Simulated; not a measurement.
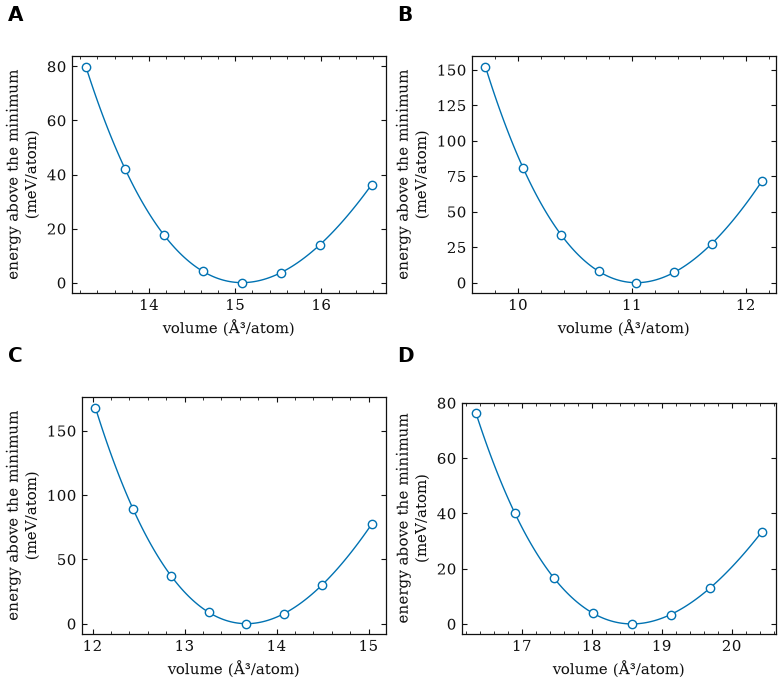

Each panel shows the energy above the minimum against volume for one of these solids: Ag₂O, Pn-3m (No. 224); Al₃Cu, P4/mmm (No. 123); HfO₂, Fm-3m (No. 225); Si₂W, I4/mmm (No. 139).

Calculation: third-order Birch-Murnaghan fit to density functional energies at scaled volumes of the given relaxed cell, shape and atoms relaxed at each volume (as far as symmetry leaves them free); energies count from the fitted minimum; plane waves with PAW datasets, Γ-centred k mesh. Level: PBE, no spin polarisation.

Q: Which panel belongs to which solid?

A: A is Al₃Cu (energy above the minimum from 0.0 meV/atom to 79.8 meV/atom, V0 15.08 Å³/atom, B0 92.4 GPa); B is HfO₂ (energy above the minimum from 0.0 meV/atom to 152.1 meV/atom, V0 11.04 Å³/atom, B0 246 GPa); C is Si₂W (energy above the minimum from 0.0 meV/atom to 167.8 meV/atom, V0 13.67 Å³/atom, B0 217 GPa); D is Ag₂O (energy above the minimum from 0.0 meV/atom to 76.3 meV/atom, V0 18.57 Å³/atom, B0 70 GPa).

For Ag₂O, limits of the calculation: a crossing between the sampled k points may be missed; the gap is small or closes, and spin-orbit coupling could change it; no spin polarisation, a magnetic state may lie lower.

Time and hardware: 32 of the runs behind this (inputs of 3 to 6 atoms) took 0.67 to 75 s of wall time each (median 19 s), on 1 to 4 threads of various AMD EPYC, Arm Neoverse and Intel Xeon processors. The hosts were shared, and the program was a development build.
